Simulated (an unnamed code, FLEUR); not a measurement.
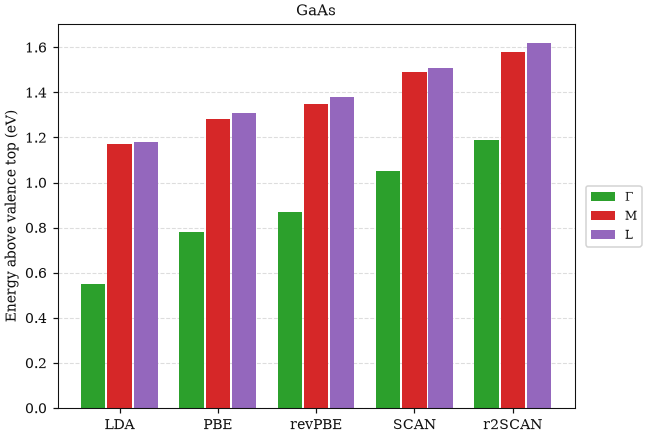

Lowest conduction level at each named k point, counted from the valence-band top at Γ, by several methods on one cell of wurtzite GaAs, space group P6_3mc, 4 atoms in the cell, volume scaled by a factor 0.96; a = 3.940 Å, c = 6.497 Å (hexagonal axes). All runs are without spin-orbit coupling and carry no moments. The cell is at 6 GPa in PBE.

Does r2SCAN shift these levels rigidly from PBE?

Answer. The shifts are +0.41 eV at Γ, +0.30 eV at M and +0.31 eV at L, and at points that aren't plotted +0.41 eV (A): over the named points that both runs hold, a spread of 0.11 eV on a mean of 0.36 eV, so one shift describes them only roughly.

How do the methods rank at Γ?

Answer. From low to high: LDA 0.55, PBE 0.78, revPBE 0.87, SCAN 1.05, r2SCAN 1.19 eV.

Do the methods agree on which of these conduction levels is lowest?

Answer. Yes: all put it at Γ.

```csv
method,program,Γ (eV),M (eV),L (eV)
LDA,unnamed code,0.55,1.17,1.18
PBE,unnamed code,0.78,1.28,1.31
revPBE,unnamed code,0.87,1.35,1.38
SCAN,FLEUR,1.05,1.49,1.51
r2SCAN,unnamed code,1.19,1.58,1.62
```

Settings. LDA: unnamed-code PAW, 8×8×4 k mesh, 420 eV cutoff, Fermi-Dirac smearing of 0.05 eV (unnamed code). PBE: unnamed-code PAW, 8×8×4 k mesh, 420 eV cutoff, Fermi-Dirac smearing of 0.05 eV (unnamed code). revPBE: revPBE with D3(BJ) dispersion, unnamed-code PAW, 8×8×4 k mesh, 420 eV cutoff, Fermi-Dirac smearing of 0.05 eV (unnamed code). SCAN: all-electron, 8×8×4 k mesh, Fermi-Dirac smearing of 0.05 eV (FLEUR MaX-R8.1 (later development tree)). r2SCAN: r2SCAN with D4 dispersion, unnamed-code PAW, 8×8×4 k mesh, 500 eV cutoff, Fermi-Dirac smearing of 0.05 eV (unnamed code).

These are five of the 10 methods that were run on this cell. The runs come from different programs, which adds differences of its own. Spin-orbit coupling is left out, which matters for As. LDA, GGA and most meta-GGA functionals understate gaps. The usual form of GaAs is zincblende. LDA, revPBE and r2SCAN: the PAW data sets were made with another functional. SCAN: the meta-GGA is that of a development version, with a GGA for the radial functions and cores and without core tails.

Wall-clock times with 4 atoms in the input: revPBE+D3(BJ) single point in the unnamed code, 2.7 s on 2 threads; LDA single point in the unnamed code, 4 s on one thread; r2SCAN+D4 single point in the unnamed code, 5.2 s on 2 threads; PBE single point in the unnamed code, 9.2 s on one thread. They ran on various Arm Neoverse and Intel Xeon processors. The times give a sense of scale, and aren't a controlled comparison. The hosts were shared with other jobs. The unnamed code was a development build.
